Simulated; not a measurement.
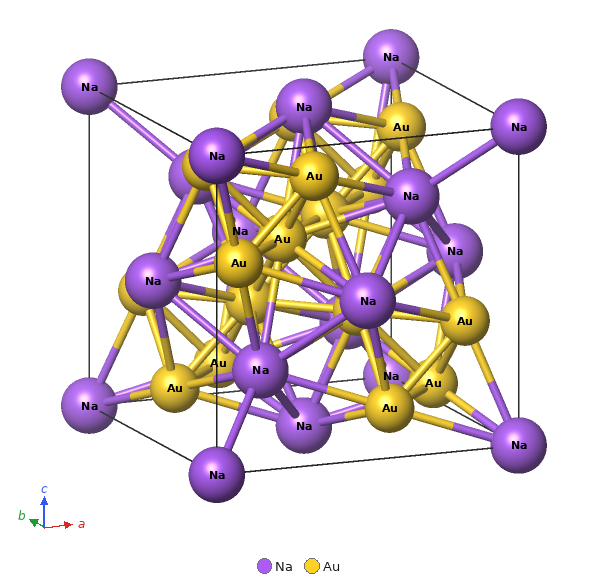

We look at a ball-and-stick model of the crystal slightly off an axis. The box is the conventional unit cell; atoms on or close to its faces, edges and corners are drawn wherever they repeat.

Cell parameters: a = 7.56 Å, b = 7.56 Å, c = 7.56 Å, α = 90.00°, β = 90.00°, γ = 90.00°.

Bond cut-offs: Au–Au up to 2.99 Å, Au–Na up to 3.51 Å, Na–Na up to 3.59 Å (cut-off distances).

The composition is NaAu2.

### Lattice type?

Face-centred cubic.

### Give the space group.

Fd-3m (No. 227), with Na on 8a and Au on 16d.

### To which structure type does it belong?

Cubic Laves phase (C15, MgCu₂ type).

### What is Au bonded to?

Six Na and six Au (about 3.1 Å to Na, 2.7 Å to Au).

### What is the topology of the bonding, in broad terms?

The bonds build a three-dimensional framework.

The cell started as a structure as deposited in the Crystallography Open Database. The cell was then strained or its atoms displaced on purpose. It was run through an electronic-structure code as a DFT input.

At this level of theory the cell isn't at rest (compressed, at 16 GPa), so its distances can differ from those at equilibrium, the more so the softer the solid.

Run time: the PBE single point behind this (6 atoms in its input) took 6.5 s of wall time on one thread (processor not recorded). The program was a development build.
